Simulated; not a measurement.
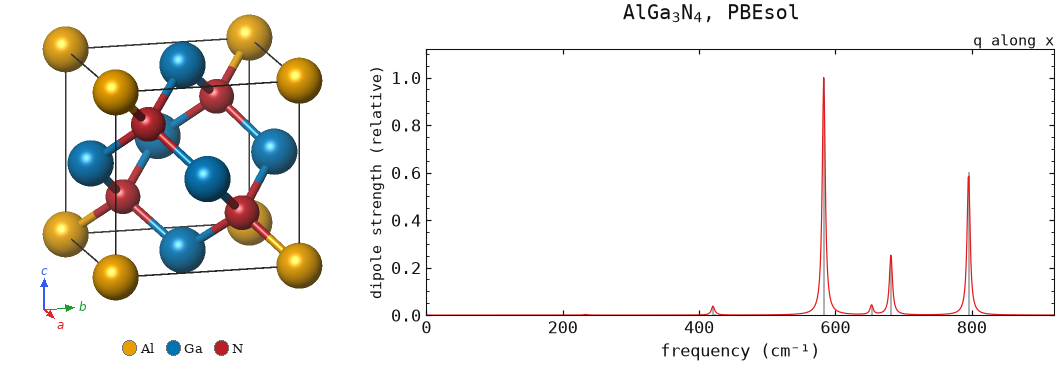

The plot gives the computed polar optical modes, transverse and longitudinal, approaching the zone centre along x for AlGa₃N₄, space group P-43m (No. 215). Lines are broadened by Lorentzians of 5.3 cm⁻¹ full width; the spectrum is scaled to its strongest line. The conventional cell is drawn beside the plot.

The given structure:
```yaml
crystal:
  lattice:
    - [4.42397, 0.00000, 0.00000]
    - [0.00000, 4.42397, 0.00000]
    - [0.00000, 0.00000, 4.42397]
  atoms:
    - { symbol: Al, position: [0.00000, 0.00000, 0.00000] }
    - { symbol: Ga, position: [0.50000, 0.50000, 0.00000] }
    - { symbol: Ga, position: [0.50000, 0.00000, 0.50000] }
    - { symbol: Ga, position: [0.00000, 0.50000, 0.50000] }
    - { symbol: N, position: [0.75506, 0.75506, 0.24494] }
    - { symbol: N, position: [0.75506, 0.24494, 0.75506] }
    - { symbol: N, position: [0.24494, 0.75506, 0.75506] }
    - { symbol: N, position: [0.24494, 0.24494, 0.24494] }
```

Calculation: optical phonons of an insulator on the approach to the zone centre along x, y and z with the field of polar modes, imaginary frequencies are negative; plane waves with PAW datasets. Level: PBEsol, no spin polarisation.

- wave cutoff: 420 eV
- k mesh: 6×6×6
- occupations: fixed
- pressure: 6 GPa

Which of the stronger lines are transverse and which longitudinal?

The transverse (TO, twofold) lines lie at 420.3, 582.9 and 681.4 and the longitudinal (LO) ones at 653.0 and 795.3 cm⁻¹, the same along x, y and z by the cubic symmetry.

Caveats: response not fully shown to be converged on the k mesh.

Run time: the PBEsol phonon run behind this needed 1.8 min of wall time on 2 threads of Intel Xeon 6975P-C (Granite Rapids), with a peak memory of 1.9 GiB. The command was `dft run input.yaml --threads 2 --pin off --max-ram 6144MiB --backend cpu --events-out ev --progress --plain --runs-dir out`. The host was shared, so the time is rough. The program was a development build.
